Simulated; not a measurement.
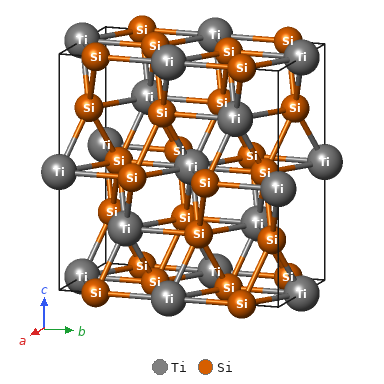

System: TiSi₂, space group Fddd (No. 70). The picture shows the conventional cell.

Starting cell:
```cif
data_structure
_symmetry_space_group_name_H-M 'P 1'
_symmetry_Int_Tables_number 1
_cell_length_a 5.9261
_cell_length_b 4.8842
_cell_length_c 4.7595
_cell_angle_alpha 75.818
_cell_angle_beta 53.042
_cell_angle_gamma 51.140
_cell_volume 83.76
loop_
_atom_site_label
_atom_site_type_symbol
_atom_site_fract_x
_atom_site_fract_y
_atom_site_fract_z
_atom_site_occupancy
Ti1 Ti 0.75000 0.75000 0.75000 1
Ti2 Ti 0.50000 0.50000 0.50000 1
Si1 Si 0.08300 0.41700 0.08300 1
Si2 Si 0.41700 0.08300 0.41700 1
Si3 Si 0.16700 0.83300 0.16700 1
Si4 Si 0.83300 0.16700 0.83300 1
```

Computed with an electronic-structure code: periodic Kohn-Sham DFT of a crystal at fixed atoms, scaled to the stated factor times the given cell; pressure positive in compression, energy less spherical unpolarised free atoms. Level: PBE.

- method: all-electron LAPW
- relativity: scalar
- k mesh: 8×8×8
- occupations: Fermi–Dirac
- smearing width: 0.08 eV
- basis error target: 0.5 (meV/atom)
- nucleus: Gaussian

V(given) is 13.96 Å³/atom.

What does the calculation give for the energy less free atoms and pressure against V/V(given)? The V/V(given) takes the values 0.96, 0.99, 1.00, 1.02, 1.06.

A third-order Birch–Murnaghan fit gives V0 = 14.18 Å³/atom, B0 = 143 GPa and B′ = 4.6. The energy less free atoms is −6.3843 eV/atom at V/V(given) 0.96 and −6.3942 eV/atom at 1.06; the lowest computed point is at V/V(given) 1.02 (−6.4052 eV/atom). The pressure falls from 9.1 GPa at V/V(given) 0.96 to −5.6 GPa at 1.06, and changes sign near 1.02.

| V/V(given) | energy less free atoms (eV/atom) | pressure (GPa) |
| --- | --- | --- |
| 0.96 | −6.3843 | 9.1 |
| 0.99 | −6.4011 | 3.9 |
| 1.00 | −6.4038 | 2.3 |
| 1.02 | −6.4052 | −0.6 |
| 1.06 | −6.3942 | −5.6 |

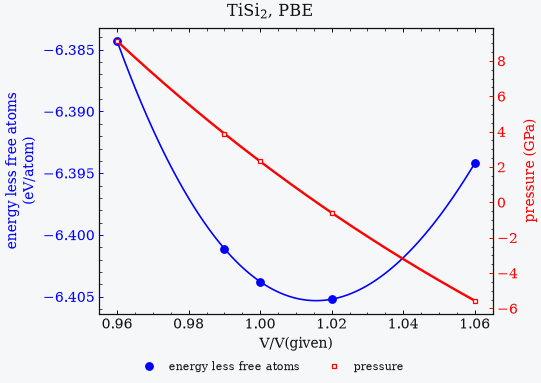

Caveats: the atomic fractions, and in a volume scan the shape, are frozen while scaling, which makes layered, chain and framework solids too stiff.

Cost: 5 timed runs behind this (inputs of 6 atoms) took 24 to 32 s of wall time each (median 24 s), on 2 threads of Intel Xeon 6975P-C (Granite Rapids). Launch command: `dft run input.yaml --threads 2 --pin off --max-ram 6144MiB --backend cpu --events-out ev --progress --plain --runs-dir out`. The hosts were shared with other jobs. The program was a development build.
